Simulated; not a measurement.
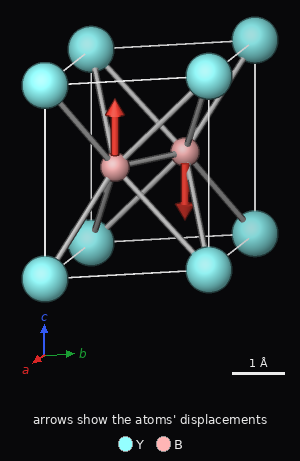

Lattice vibrations of solid YB$_{2}$ at 1.02 times its rest volume, space group P6/mmm (No. 191), at the zone centre. The optical levels lie at 335 (×2), 347, 575, 588 (×2) cm⁻¹. One mode is drawn. The red arrows are the displacements of the atoms (eigenvector over the root of the mass), of arbitrary overall length and sign. A ball-and-stick model of the cell of the calculation, seen slightly off an axis.

Level of theory: DFT PBE, scalar-relativistic, plane waves, PAW. Settings: plane-wave cutoff 420 eV; k-point mesh 12 × 12 × 12; occupations fermi dirac; smearing width 0.15 eV; no spin polarisation.

The frequencies depend somewhat on the k-mesh and the smearing.

Which of these frequencies is the drawn mode's?

The level at 575 cm⁻¹. This is the B₁g mode, optical level 3 of 4, counted from below, silent by symmetry (neither infrared- nor Raman-active). The Y atoms stay at rest; all motion is along c; atoms of one kind move against one another, with no net shift of their sublattice.

Run time: the PBE phonon run behind this took 3.8 min of wall time on 2 threads of Intel Xeon Platinum 8259CL (Skylake/Cascade Lake), with a peak memory of 0.97 GiB. The host was shared with other jobs. The program was a development build.
